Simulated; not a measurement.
SnS: several calculations on one system

**1. Relaxation**

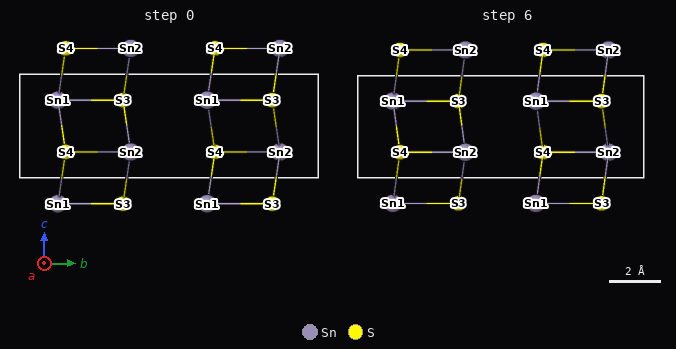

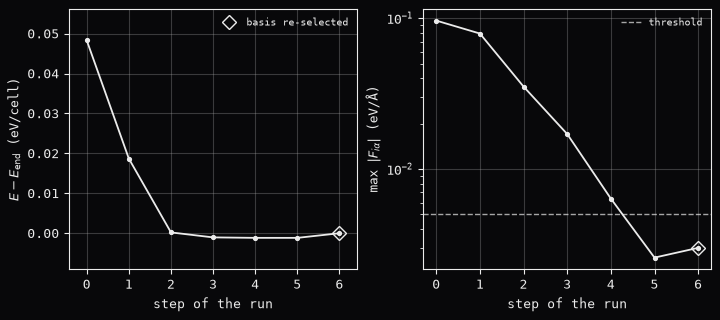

First and last geometry of a relaxation of crystalline SnS (set up in Cmcm), with the history of the run. A ball-and-stick model of the conventional cell (2 times the calculation's cell), seen along the a axis. Lengths and directions refer to the drawn axes.

The calculation used DFT PBEsol, scalar-relativistic, plane waves, PAW. (plane-wave cutoff 420 eV; k-point mesh 10 × 10 × 10; occupations gaussian; smearing width 0.02 eV; no spin polarisation; cell and atoms relaxed; force threshold 0.005 eV/Å; at most 80 steps)

Read the history and describe the run.

Answer. It converged. The largest moves relative to the cell, 0.069 Å, are those of S3 and S4. S3 goes along +b. By element the largest moves are S 0.069 Å, Sn 0.055 Å. The drawn cell changes as follows: a 4.090 → 4.038 Å (−1.3 %), b 11.796 → 11.306 Å (−4.2 %), c 4.090 → 4.039 Å (−1.2 %); the volume changes by −6.6 %. Near-neighbour distances that change, for instance: Sn1–S4 2.908 → 2.869 Å, Sn1–S3 2.570 → 2.588 Å. The space group stays Cmcm (No. 63). The energy falls by 48.3 meV per cell of the calculation in 5 accepted moves (6 points after the start). Largest force component: 0.096 eV/Å at the start, 0.003 eV/Å at the end. The pressure goes from −1.79 to 0.01 GPa. The SCF was repeated once at an unchanged geometry on a basis and grid sized afresh for the cell, which shifted the energy by 1.2 meV per cell of the calculation at most. Cost: 2.7 min on 1 thread of Intel(R) Xeon(R) Platinum 8488C (Sapphire Rapids) (shared host), peak memory 0.71 GiB.

| step | E − E(0), meV/atom | largest force component, eV/Å | pressure, GPa | volume, Å³/atom | note |
| --- | --- | --- | --- | --- | --- |
| 0 | 0.00 | 0.0964 | -1.79 | 24.671 |  |
| 1 | -7.40 | 0.0792 | 2.10 | 22.251 |  |
| 2 | -12.03 | 0.0352 | -0.15 | 23.243 |  |
| 3 | -12.34 | 0.0171 | -0.03 | 23.080 |  |
| 4 | -12.37 | 0.0064 | 0.03 | 23.048 |  |
| 5 | -12.37 | 0.0026 | 0.01 | 23.053 |  |
| 6 | -12.08 | 0.0030 | 0.01 | 23.053 | same geometry, new basis |

**2. Relaxation**

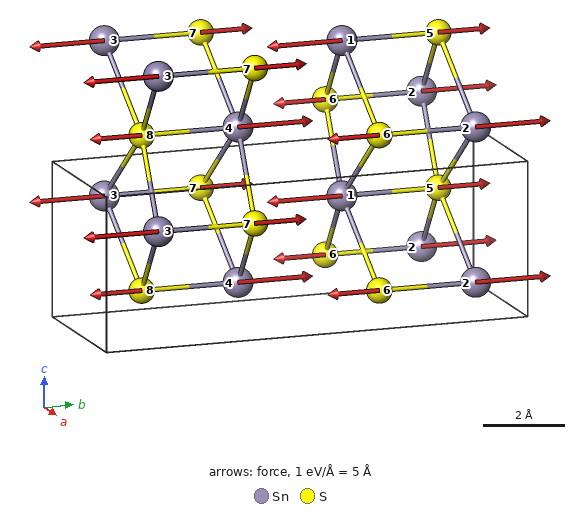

Starting geometry of crystalline SnS (set up in Cmcm) with the computed forces as red arrows. The picture is a ball-and-stick view of the cell of the calculation, repeated 1 × 1 × 2 with one cell outlined, seen slightly off an axis.

Case: equal strain along all axes, cell held, atoms relaxed: -2.0 %.

Computed with DFT PBEsol, scalar-relativistic, plane waves, PAW. Set-up: plane-wave cutoff 420 eV; k-point mesh 10 × 4 × 10; occupations gaussian; smearing width 0.1 eV; no spin polarisation; atoms relaxed in a fixed cell; force threshold 0.008 eV/Å; at most 40 steps.

Is this structure relaxed? If not, where do the atoms go?

Answer. It isn't relaxed: the largest force vector, on Sn atoms, is 0.40 eV/Å. The atoms end up moving mostly along the starting forces (cosine between the two patterns 0.97). The largest moves, 0.039 Å, are those of Sn1, Sn2, Sn3 and Sn4. Sn4 goes along +b. By element the largest moves are Sn 0.039 Å, S 0.015 Å. The cell stays as it was. Among the contacts that change: Sn1–S5 2.536 → 2.590 Å. The space group stays Cmcm (No. 63). The energy falls by 4.7 meV per atom in 4 geometry steps. Largest force component: 0.4 eV/Å at the start, 0.00011 eV/Å at the end.

**3. A change**

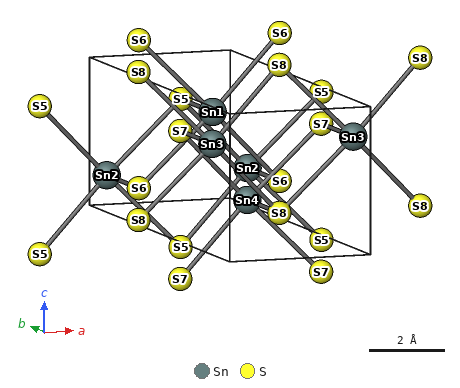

The starting point is a crystal of SnS (set up in Cmcm). The picture is a ball-and-stick view of the cell of the calculation, seen slightly off an axis.

Theory: DFT PBEsol, scalar-relativistic, plane waves, PAW. (plane-wave cutoff 420 eV; k-point mesh 10 × 4 × 10; occupations gaussian; smearing width 0.1 eV; no spin polarisation)

The variant: Equal strain along all axes, −2.0 %, is applied. The cell is then held and the atoms relaxed.

Input
```yaml
crystal:
  lattice:
    - [3.9574230799, 0.0, 0.0]
    - [0.0, 11.08000061, 0.0]
    - [0.0, 0.0, 3.9585860688]
  atoms:
    - { symbol: Sn, position: [0.5, 0.6233241504, 0.75] }
    - { symbol: Sn, position: [0.0, 0.8766758496, 0.25] }
    - { symbol: Sn, position: [0.0, 0.1233241504, 0.75] }
    - { symbol: Sn, position: [0.5, 0.3766758496, 0.25] }
    - { symbol: S, position: [0.5, 0.8522142477, 0.75] }
    - { symbol: S, position: [0.0, 0.6477857523, 0.25] }
    - { symbol: S, position: [0.0, 0.3522142477, 0.75] }
    - { symbol: S, position: [0.5, 0.1477857523, 0.25] }
basis:
  ecutwfc: 420
kpoints:
  mp_grid: { grid: [10, 4, 10] }
hamiltonian:
  xc: pbesol
scf:
  occupations: { method: gaussian, width: 0.1 }
output:
  forces: true
  stress: true
  eigenvalues: true
  write_density: true
  write_potential: true
  elf: true
  volumetric_format: npy
relax:
  adjacent_minimum: "off"
  f_tol: 0.008
  max_steps: 40
```

Launched with:
```bash
dft run input.yaml --threads 1 --pin off --max-ram 2560MiB --backend cpu --events-out ev --progress --plain --runs-dir out
```

What does the calculation give for the changed structure?

Answer. Cell: a 4.038 → 3.957 Å (−2.0 %), b 11.306 → 11.080 Å (−2.0 %), c 4.039 → 3.959 Å (−2.0 %). Volume −5.9 %. The largest moves relative to the cell, 0.039 Å, are those of Sn1, Sn2, Sn3 and Sn4. Sn4 goes along +b. By element the largest moves are Sn 0.039 Å, S 0.015 Å. Near-neighbour distances before and after: S–Sn 2.869 → 2.814 Å. The space group stays Cmcm (No. 63). Energy change: +12.9 meV per atom. Pressure: 0.0 GPa before, 3.3 GPa after. The principal stresses (compression positive) are 2.6 GPa along b and 3.6 GPa across it.

The changed structure in the same view:

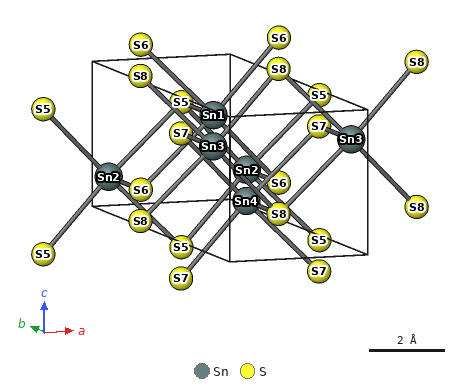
